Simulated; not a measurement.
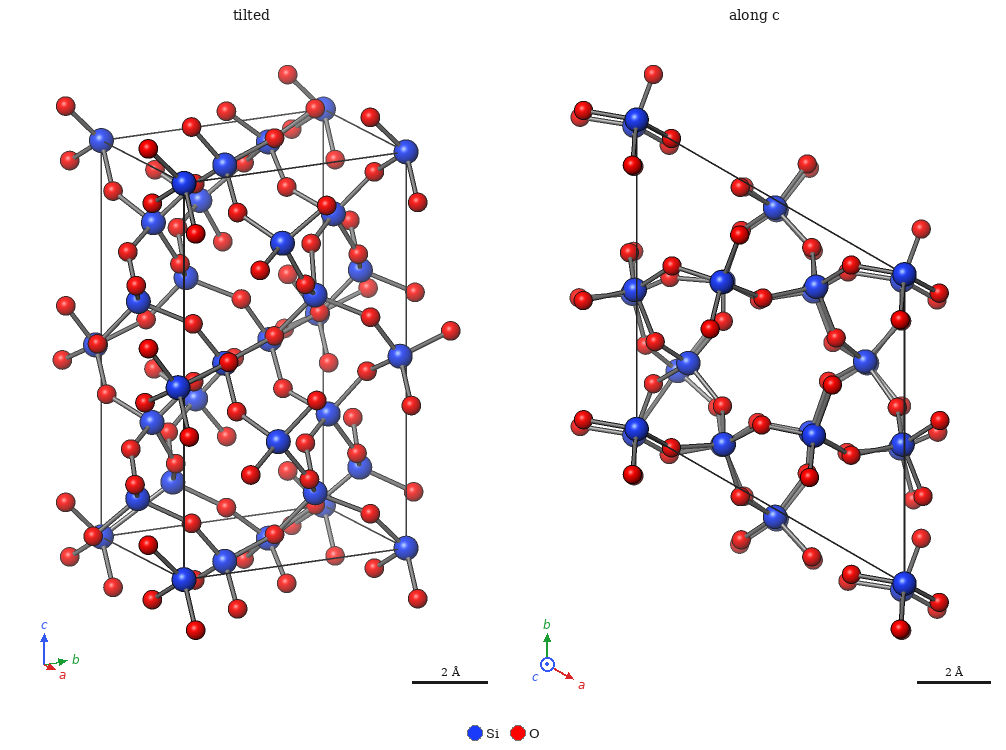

An orthographic ball-and-stick view of the structure, slightly off an axis and along the c axis. The wireframe shows the simulation cell. Some neighbours outside the box are added.

Edges and angles: a = 8.515 Å, b = 8.515 Å, c = 10.817 Å, α = 90.00°, β = 90.00°, γ = 120.00°.

Bond cut-offs: O–Si up to 2.05 Å, Si–Si up to 2.58 Å (cut-off distances).

The composition is Si₁₈O₃₅.

**What is O bonded to?**

Two Si in a bent arrangement at about 1.6 Å.

**Describe the bonded network.**

The bonds build a three-dimensional framework.

Its origin is a measured structure from the Crystallography Open Database, repeated into a supercell with a point defect put in. The atoms were relaxed in a fixed cell with DFT, PBE, plane-wave PAW, scalar-relativistic, frozen cores.

The run behind this (53 atoms in its input) took 3 min of wall time on 4 threads of Intel Xeon Platinum 8488C (Sapphire Rapids), with a peak memory of 3.4 GiB. The host was shared, and the program was a development build.
